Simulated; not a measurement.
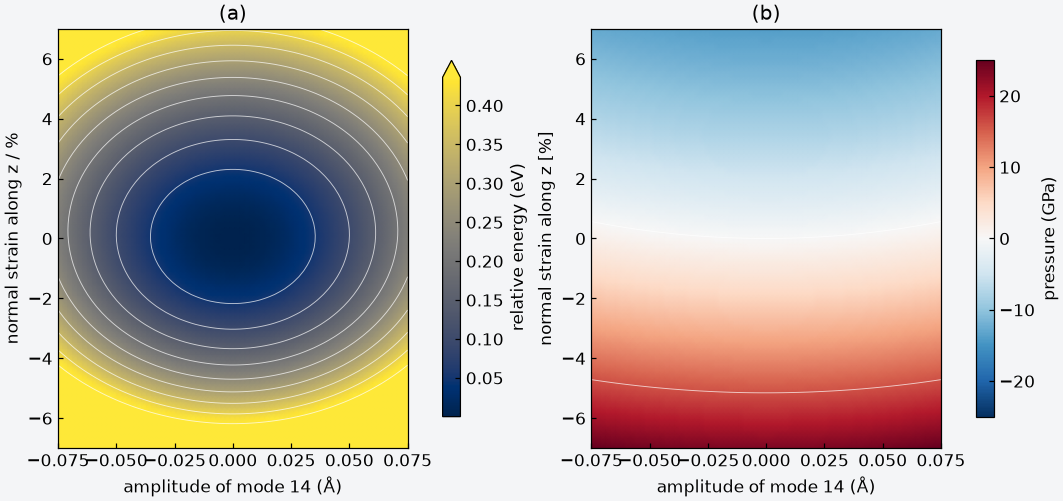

SnO2 (Pnnm, No. 58; 6 atoms in the cell). The energy is mapped over a normal mode and a strain (zone-centre modes of the 6-atom cell of this scan) (x along [1 0 0], y along [0 1 0], z along [0 0 1] of the conventional cell). The first coordinate is: amplitude of mode 14 (558 cm⁻¹), largest displacement in the unstrained cell; the second: normal strain along z. Nothing is relaxed (the pattern is fixed in fractional coordinates). Grid: 11 × 7 points; 42 points were computed and 35 follow by symmetry. Points are written as (first, second). All energies are given in eV per cell relative to the lowest grid point. Theory: DFT LDA, scalar-relativistic, plane waves, PAW. Settings: cutoff 520 eV, k-mesh 6×6×8 in the order of the run's cell vectors, gaussian smearing 0.05 eV, no spin polarisation.

Panel (a) is the energy; panel (b) is the computed pressure, in GPa.

In the figure: a smooth colour map with a few white contour lines, one colour for all values above the top of the scale. Between grid points the surface is interpolated.

### How does the pressure vary over the map, and what is it at the lowest grid point?

It runs from −13.9 GPa at (0.000 Å, 7.00 %) to 25.0 GPa at (−0.075 Å, −7.00 %). At the lowest grid point, (0.000 Å, 0.00 %), it is 0.0 GPa.

PAW datasets: the set soft_1.

Run time: the run behind this (6 atoms in its input) needed 8 min of wall time on 2 threads of Intel Xeon Platinum 8375C (Ice Lake). The command was `dft run input.yaml --threads 2 --pin off --max-ram 4096MiB --backend cpu --events-out ev --progress --plain --runs-dir out`. The host was shared, so the time is rough. The program was a development build.
